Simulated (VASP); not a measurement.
**IrO$_{2}$: optical-spectrum calculation (part 2 of 4)**

Continued. System: IrO$_{2}$ (P4₂/mnm, 6 atoms in the cell). Method: Kohn-Sham DFT of a periodic cell, PBE, spin-orbit coupling, VASP PAW PBE potentials, recommended, no spin polarisation (VASP 6.6.1); cutoff 520 eV, 10×10×16 k-mesh, Gaussian smearing of 0.05 eV. The structure derives from an entry of the Crystallography Open Database.

Geometry of the input (Å; fractional positions):
```
4.4838  0.0000  0.0000
-0.0000  4.4838  0.0000
0.0000  0.0000  3.1638
Ir 0.0000  0.0000  0.0000
Ir 0.5000  0.5000  0.5000
O  0.3089  0.3089  0.0000
O  0.1911  0.8089  0.5000
O  0.6911  0.6911  0.0000
O  0.8089  0.1911  0.5000
```

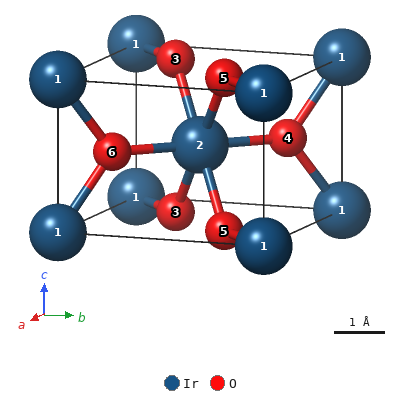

Figure 1. The structure as given in the input (ball-and-stick view of the cell of the calculation, seen slightly off an axis; atoms are numbered from 1 in the order of the input).

Parts of OUTCAR, continued:
```
 k-point     3 :       0.2000    0.0000    0.0000
  band No.  band energies     occupation
      1     -14.8230      1.00000
      2     -14.8230      1.00000
      3     -13.7546      1.00000
      4     -13.7546      1.00000
      5     -12.8870      1.00000
      6     -12.8870      1.00000
      7     -12.7220      1.00000
      8     -12.7220      1.00000
      9      -3.2154      1.00000
     10      -3.2154      1.00000
     11      -3.0907      1.00000
     12      -3.0907      1.00000
     13      -1.7730      1.00000
     14      -1.7730      1.00000
     15      -1.6816      1.00000
     16      -1.6816      1.00000
     17      -1.3656      1.00000
     18      -1.3656      1.00000
     19       0.7094      1.00000
     20       0.7094      1.00000
     21       0.8497      1.00000
     22       0.8497      1.00000
     23       1.0357      1.00000
     24       1.0357      1.00000
     25       2.0326      1.00000
     26       2.0326      1.00000
     27       2.3333      1.00000
     28       2.3333      1.00000
     29       2.9947      1.00000
     30       2.9947      1.00000
     31       3.8190      1.00000
     32       3.8190      1.00000
     33       3.9450      1.00000
     34       3.9450      1.00000
     35       4.0535      1.00000
     36       4.0535      1.00000
     37       4.3119      1.00000
     38       4.3119      1.00000
     39       4.4462      1.00000
     40       4.4462      1.00000
     41       4.8732      1.00000
     42       4.8732      1.00000
     43       7.2776      0.00000
     44       7.2776      0.00000
     45       7.8665      0.00000
     46       7.8665      0.00000
     47      10.1692      0.00000
     48      10.1692      0.00000
     49      10.4785      0.00000
     50      10.4785      0.00000
     51      11.2736      0.00000
     52      11.2736      0.00000
     53      11.7935      0.00000
     54      11.7935      0.00000

 k-point     4 :       0.3000    0.0000    0.0000
  band No.  band energies     occupation
      1     -14.6386      1.00000
      2     -14.6386      1.00000
      3     -13.7844      1.00000
      4     -13.7844      1.00000
      5     -13.0269      1.00000
      6     -13.0269      1.00000
      7     -12.8408      1.00000
      8     -12.8408      1.00000
      9      -2.8133      1.00000
     10      -2.8133      1.00000
     11      -2.7450      1.00000
     12      -2.7450      1.00000
     13      -1.7180      1.00000
     14      -1.7180      1.00000
     15      -1.6491      1.00000
     16      -1.6491      1.00000
     17      -1.0322      1.00000
     18      -1.0322      1.00000
     19       0.2088      1.00000
     20       0.2088      1.00000
     21       0.3796      1.00000
     22       0.3796      1.00000
     23       0.8955      1.00000
     24       0.8955      1.00000
     25       1.5542      1.00000
     26       1.5542      1.00000
     27       1.6426      1.00000
     28       1.6426      1.00000
     29       2.9359      1.00000
     30       2.9359      1.00000
     31       3.6136      1.00000
     32       3.6136      1.00000
     33       4.2275      1.00000
     34       4.2275      1.00000
     35       4.3502      1.00000
     36       4.3502      1.00000
     37       4.5731      1.00000
     38       4.5731      1.00000
     39       4.7510      1.00000
     40       4.7510      1.00000
     41       5.2266      1.00000
     42       5.2266      1.00000
     43       6.9350      0.00000
     44       6.9350      0.00000
     45       8.5386      0.00000
     46       8.5386      0.00000
     47      10.0188      0.00000
     48      10.0188      0.00000
     49      10.2740      0.00000
     50      10.2740      0.00000
     51      11.3486      0.00000
     52      11.3486      0.00000
     53      11.9737      0.00000
     54      11.9737      0.00000

 k-point     5 :       0.4000    0.0000    0.0000
  band No.  band energies     occupation
      1     -14.4025      1.00000
      2     -14.4025      1.00000
      3     -13.9145      1.00000
      4     -13.9145      1.00000
      5     -13.0954      1.00000
      6     -13.0954      1.00000
      7     -12.9601      1.00000
      8     -12.9601      1.00000
      9      -2.4173      1.00000
     10      -2.4173      1.00000
     11      -2.3627      1.00000
     12      -2.3627      1.00000
     13      -1.6573      1.00000
     14      -1.6573      1.00000
     15      -1.6215      1.00000
     16      -1.6215      1.00000
     17      -0.6002      1.00000
     18      -0.6002      1.00000
     19      -0.2069      1.00000
     20      -0.2069      1.00000
     21      -0.1446      1.00000
     22      -0.1446      1.00000
     23       0.7832      1.00000
     24       0.7832      1.00000
     25       0.9194      1.00000
     26       0.9194      1.00000
     27       1.2790      1.00000
     28       1.2790      1.00000
     29       3.0006      1.00000
     30       3.0006      1.00000
     31       3.3777      1.00000
     32       3.3777      1.00000
     33       4.4351      1.00000
     34       4.4351      1.00000
     35       4.5405      1.00000
     36       4.5405      1.00000
     37       4.7790      1.00000
     38       4.7790      1.00000
     39       4.9339      1.00000
     40       4.9339      1.00000
     41       5.6410      1.00000
     42       5.6410      1.00000
     43       6.5250      0.00000
     44       6.5250      0.00000
     45       9.2809      0.00000
     46       9.2809      0.00000
     47       9.9100      0.00000
     48       9.9100      0.00000
     49      10.0894      0.00000
     50      10.0894      0.00000
     51      10.7774      0.00000
     52      10.7774      0.00000
     53      12.7380      0.00000
     54      12.7380      0.00000

 [... the levels of 18 k-points are left out ...]

 k-point    24 :       0.2000    0.0000    0.0625
  band No.  band energies     occupation
      1     -14.7872      1.00000
      2     -14.7872      1.00000
      3     -13.7315      1.00000
      4     -13.7315      1.00000
      5     -12.9060      1.00000
      6     -12.9060      1.00000
      7     -12.7436      1.00000
      8     -12.7436      1.00000
      9      -3.1710      1.00000
     10      -3.1710      1.00000
     11      -3.0518      1.00000
     12      -3.0518      1.00000
     13      -1.7491      1.00000
     14      -1.7491      1.00000
     15      -1.6673      1.00000
     16      -1.6673      1.00000
     17      -1.3058      1.00000
     18      -1.3058      1.00000
     19       0.7043      1.00000
     20       0.7043      1.00000
     21       0.7531      1.00000
     22       0.7531      1.00000
     23       1.0308      1.00000
     24       1.0308      1.00000
     25       1.7590      1.00000
     26       1.7590      1.00000
     27       2.3912      1.00000
     28       2.3912      1.00000
     29       2.8642      1.00000
     30       2.8642      1.00000
     31       3.7466      1.00000
     32       3.7466      1.00000
     33       3.9784      1.00000
     34       3.9784      1.00000
     35       4.1803      1.00000
     36       4.1803      1.00000
     37       4.3384      1.00000
     38       4.3384      1.00000
     39       4.5758      1.00000
     40       4.5758      1.00000
     41       4.9518      1.00000
     42       4.9518      1.00000
     43       7.2460      0.00000
     44       7.2460      0.00000
     45       7.9308      0.00000
     46       7.9308      0.00000
     47      10.0290      0.00000
     48      10.0290      0.00000
     49      10.3397      0.00000
     50      10.3397      0.00000
     51      11.4171      0.00000
     52      11.4171      0.00000
     53      11.7365      0.00000
     54      11.7365      0.00000

 [... further k-points ...]

 [bands above 54 left out]

------------------------ aborting loop because EDIFF is reached ----------------------------------------

  FORCE on cell =-STRESS in cart. coord.  units (eV):
  Direction    XX          YY          ZZ          XY          YZ          ZX
  --------------------------------------------------------------------------------------
  -------------------------------------------------------------------------------------
  Total        4.2164399      4.2164399      4.9024370     -0.0000000      0.0000000      0.0000000
  in kB      106.2090342    106.2090342    123.4887993     -0.0000000      0.0000000      0.0000000
  external PRESSURE =     111.9689559 kB  Pullay stress =       0.0000000 kB

 VOLUME and BASIS-vectors are now :
 -----------------------------------------------------------------------------
  energy-cutoff  :      520.00
  volume of cell :       63.61
      direct lattice vectors                 reciprocal lattice vectors
     4.483770465  0.000000000  0.000000000     0.223026582  0.000000000  0.000000000
     0.000000000  4.483770465  0.000000000     0.000000000  0.223026582  0.000000000
     0.000000000  0.000000000  3.163794696     0.000000000  0.000000000  0.316076135

 POSITION                                       TOTAL-FORCE (eV/Angst)
 -----------------------------------------------------------------------------------
      0.00000      0.00000      0.00000         0.000000      0.000000      0.000000
      2.24189      2.24189      1.58190         0.000000      0.000000      0.000000
      1.38482      1.38482      0.00000        -0.067524     -0.067524      0.000000
      0.85707      3.62670      1.58190         0.067524     -0.067524     -0.000000
      3.09895      3.09895      0.00000         0.067524      0.067524     -0.000000
      3.62670      0.85707      1.58190        -0.067524      0.067524      0.000000
 -----------------------------------------------------------------------------------
    total drift:                               -0.000000      0.000000     -0.000000

  FREE ENERGIE OF THE ION-ELECTRON SYSTEM (eV)
  ---------------------------------------------------
  free  energy   TOTEN  =       -43.1881400791 eV

  energy  without entropy=      -43.1850026256  energy(sigma->0) =      -43.18657135

 electrical conductivity sigma (Mega S m-1) (frequency dependency in vasprun.xml)
  --------------------------------------------------------------------------------------
       0.018       0.000       0.000
       0.000       0.018       0.000
       0.000       0.000       0.015

  frequency dependent IMAGINARY DIELECTRIC FUNCTION (independent particle, no local field effects) density-density
     E(ev)      X         Y         Z        XY        YZ        ZX
  --------------------------------------------------------------------------------------------------------------
     0.00000     0.00000     0.00000     0.00000     0.00000     0.00000     0.00000
     0.72900    18.36790    18.36790    34.87826    -0.00000     0.00000     0.00000
     1.45800     5.39718     5.39718    10.93325    -0.00000     0.00000     0.00000
     2.18700     2.27793     2.27793     4.36512     0.00000     0.00000     0.00000
     2.91600     5.35584     5.35584     2.64400     0.00000     0.00000     0.00000
     3.64500     7.01334     7.01334     4.62172    -0.00000     0.00000     0.00000
     4.37400     4.96860     4.96860     4.77674     0.00000     0.00000     0.00000
     5.10300     5.60624     5.60624     7.31468    -0.00000     0.00000     0.00000
     5.83200     5.49679     5.49679     8.11723    -0.00000     0.00000     0.00000
     6.56100     5.40590     5.40590     9.02622    -0.00000     0.00000     0.00000
     7.29000     7.16837     7.16837     8.82405     0.00000     0.00000     0.00000
     8.01900     4.21180     4.21180     6.16107    -0.00000     0.00000     0.00000
     8.74800     3.31881     3.31881     5.17527     0.00000     0.00000     0.00000
     9.47700     2.66656     2.66656     5.12245    -0.00000     0.00000     0.00000
    10.20600     2.07274     2.07274     2.96288    -0.00000     0.00000     0.00000
    10.93500     2.52839     2.52839     2.51418    -0.00000     0.00000     0.00000
    11.66400     2.70598     2.70598     1.99706    -0.00000     0.00000     0.00000
    12.39300     2.55581     2.55581     1.85866     0.00000     0.00000     0.00000
    13.12200     2.04343     2.04343     1.43661     0.00000     0.00000     0.00000
    13.85100     2.38911     2.38911     1.26928    -0.00000     0.00000     0.00000
    14.58000     2.50927     2.50927     1.74887    -0.00000     0.00000     0.00000
    15.30899     2.27637     2.27637     2.15018    -0.00000     0.00000     0.00000
    16.03799     2.37936     2.37936     2.73873     0.00000     0.00000     0.00000
    16.76699     2.33393     2.33393     3.12993    -0.00000     0.00000     0.00000
    17.49599     2.30276     2.30276     2.89657    -0.00000     0.00000     0.00000
    18.22499     2.45963     2.45963     2.39314     0.00000     0.00000     0.00000
    18.95399     1.84001     1.84001     1.96514     0.00000     0.00000     0.00000
    19.68299     1.78527     1.78527     1.51472    -0.00000     0.00000     0.00000
    20.41199     1.36627     1.36627     1.33656    -0.00000     0.00000     0.00000
    21.14099     1.28258     1.28258     1.14440    -0.00000     0.00000     0.00000
    21.86999     1.23630     1.23630     1.07832    -0.00000     0.00000     0.00000
    22.59899     1.28382     1.28382     1.62061     0.00000     0.00000     0.00000
    23.32799     1.23085     1.23085     1.29628     0.00000     0.00000     0.00000
    24.05699     1.31677     1.31677     1.96498    -0.00000     0.00000     0.00000
    24.78599     1.37157     1.37157     1.37474     0.00000     0.00000     0.00000
    25.51499     1.26667     1.26667     1.03556     0.00000     0.00000     0.00000
    26.24399     1.19661     1.19661     0.78672    -0.00000     0.00000     0.00000
    26.97299     1.10665     1.10665     0.95852    -0.00000     0.00000     0.00000
    27.70199     0.96476     0.96476     1.12452    -0.00000     0.00000     0.00000
    28.43099     0.89216     0.89216     1.04209    -0.00000     0.00000     0.00000
    29.15999     0.84356     0.84356     0.78856    -0.00000     0.00000     0.00000
    29.88899     0.82474     0.82474     0.62657    -0.00000     0.00000     0.00000
    30.61799     0.85536     0.85536     0.71942    -0.00000     0.00000     0.00000
    31.34699     0.82796     0.82796     0.68514    -0.00000     0.00000     0.00000
    32.07599     1.04272     1.04272     0.71979    -0.00000     0.00000     0.00000
    32.80499     1.03383     1.03383     0.71058     0.00000     0.00000     0.00000
    33.53399     1.24454     1.24454     1.27038     0.00000     0.00000     0.00000
    34.26299     1.29131     1.29131     1.02684    -0.00000     0.00000     0.00000
    34.99199     1.01767     1.01767     0.66246    -0.00000     0.00000     0.00000
    35.72099     0.68974     0.68974     0.62011    -0.00000     0.00000     0.00000
    36.44999     0.83729     0.83729     0.63785    -0.00000     0.00000     0.00000
    37.17899     0.93133     0.93133     0.57582     0.00000     0.00000     0.00000
    37.90799     0.69149     0.69149     0.49166    -0.00000     0.00000     0.00000
    38.63699     0.58431     0.58431     0.46129    -0.00000     0.00000     0.00000
    39.36599     0.46996     0.46996     0.45364    -0.00000     0.00000     0.00000
    40.09499     0.64658     0.64658     0.94496    -0.00000     0.00000     0.00000
    40.82399     0.45791     0.45791     0.55672    -0.00000     0.00000     0.00000
    41.55299     0.37680     0.37680     0.42147     0.00000     0.00000     0.00000
    42.28199     0.31881     0.31881     0.26828    -0.00000     0.00000     0.00000
    43.01099     0.23860     0.23860     0.13513    -0.00000     0.00000     0.00000
    43.73999     0.15847     0.15847     0.12826    -0.00000     0.00000     0.00000
    44.46899     0.13736     0.13736     0.09824    -0.00000     0.00000     0.00000
    45.19798     0.12568     0.12568     0.07244     0.00000     0.00000     0.00000
    45.92698     0.06902     0.06902     0.04515    -0.00000     0.00000     0.00000
    46.65598     0.05006     0.05006     0.03816     0.00000     0.00000     0.00000
    47.38498     0.02700     0.02700     0.02494     0.00000     0.00000     0.00000
    48.11398     0.01338     0.01338     0.02124     0.00000     0.00000     0.00000
    48.84298     0.01337     0.01337     0.02332    -0.00000     0.00000     0.00000
    49.57198     0.01400     0.01400     0.02071     0.00000     0.00000     0.00000
    50.30098     0.01398     0.01398     0.01686     0.00000     0.00000     0.00000
    51.02998     0.03044     0.03044     0.02780    -0.00000     0.00000     0.00000
    51.75898     0.06068     0.06068     0.08035     0.00000     0.00000     0.00000
    52.48798     0.03435     0.03435     0.07061    -0.00000     0.00000     0.00000
    53.21698     0.02318     0.02318     0.05022     0.00000     0.00000     0.00000
    53.94598     0.01921     0.01921     0.03636    -0.00000     0.00000     0.00000
    54.67498     0.02314     0.02314     0.03823     0.00000     0.00000     0.00000
    55.40398     0.02485     0.02485     0.02810    -0.00000     0.00000     0.00000
    56.13298     0.02434     0.02434     0.01649    -0.00000     0.00000     0.00000
    56.86198     0.02721     0.02721     0.01570     0.00000     0.00000     0.00000
    57.59098     0.01197     0.01197     0.00681    -0.00000     0.00000     0.00000
    58.31998     0.00494     0.00494     0.00188     0.00000     0.00000     0.00000
    59.04898     0.00156     0.00156     0.00128     0.00000     0.00000     0.00000
    59.77798     0.00099     0.00099     0.00077    -0.00000     0.00000     0.00000
    60.50698     0.00077     0.00077     0.00069    -0.00000     0.00000     0.00000
    61.23598     0.00065     0.00065     0.00063    -0.00000     0.00000     0.00000
    61.96498     0.00060     0.00060     0.00059    -0.00000     0.00000     0.00000
    62.69398     0.00056     0.00056     0.00055    -0.00000     0.00000     0.00000
    63.42298     0.00053     0.00053     0.00052    -0.00000     0.00000     0.00000
    64.15198     0.00050     0.00050     0.00049    -0.00000     0.00000     0.00000
    64.88098     0.00047     0.00047     0.00046    -0.00000     0.00000     0.00000
    65.60998     0.00045     0.00045     0.00044    -0.00000     0.00000     0.00000
    66.33898     0.00042     0.00042     0.00042    -0.00000     0.00000     0.00000
    67.06798     0.00040     0.00040     0.00040    -0.00000     0.00000     0.00000
    67.79698     0.00039     0.00039     0.00038    -0.00000     0.00000     0.00000
    68.52598     0.00037     0.00037     0.00036    -0.00000     0.00000     0.00000
    69.25498     0.00035     0.00035     0.00035    -0.00000     0.00000     0.00000
    69.98398     0.00034     0.00034     0.00033    -0.00000     0.00000     0.00000
    70.71298     0.00032     0.00032     0.00032    -0.00000     0.00000     0.00000
    71.44198     0.00031     0.00031     0.00031    -0.00000     0.00000     0.00000
    72.17098     0.00030     0.00030     0.00030    -0.00000     0.00000     0.00000
```

The VASP run behind this (6 atoms in its input) took 9.3 min of wall time on 4 MPI ranks of Intel Xeon 6975P-C (Granite Rapids). The command was `mpirun -np 4 vasp_ncl > vasp.out`. The host was shared, so the time is rough.
